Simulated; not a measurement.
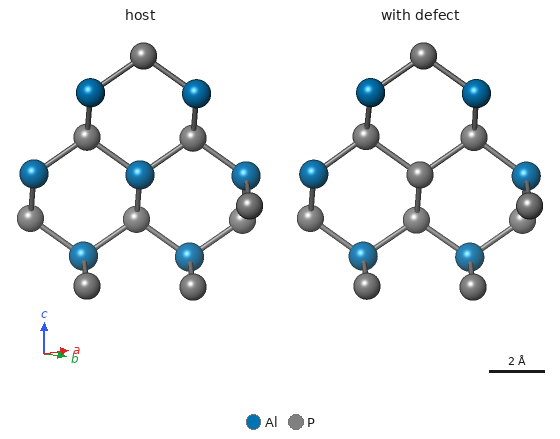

Left: perfect AlP. Right: the same region with one point defect, after relaxing the atoms in a supercell of 32 sites. Style: ball-and-stick. Shown: the atoms within 5.4 Å of one point, in a slice 4.2 Å thick across the line of sight, from a free direction.

Computed with an electronic-structure code, DFT PBE, scalar-relativistic, plane waves, PAW. (plane-wave cutoff 420 eV; k-point mesh 2 × 2 × 2; occupations gaussian; smearing width 0.01 eV; mesh shifted by (0.5, 0.5, 0.5); no spin polarisation) The cell is small and the k-mesh coarse, so the numbers are rough. The axes drawn are those of the host's conventional cell.

### What kind of defect was made?

An aluminium atom is replaced by phosphorus.

The charge state of the cell is 0.

### What does the relaxation do around it?

In the host the Al atom has 4 P at 2.38 Å; the P atom ends with 4 P at 2.43 Å. Of the host's atoms, a phosphorus atom moves furthest from its site, by 0.04 Å. Relaxing the atoms from the host's sites lowers the energy by 0.03 eV. At a tolerance of 0.02 Å the relaxed supercell has space group I-43m.

Wall-clock times with 32 atoms in the input, where recorded: PBE single point, 3.9 s on 4 threads of Arm Neoverse V1; PBE relaxation, 26 s on 4 threads of Arm Neoverse N1. The times give a sense of scale, and aren't a controlled comparison. The machines were shared, so the times are rough. The program was a development build.
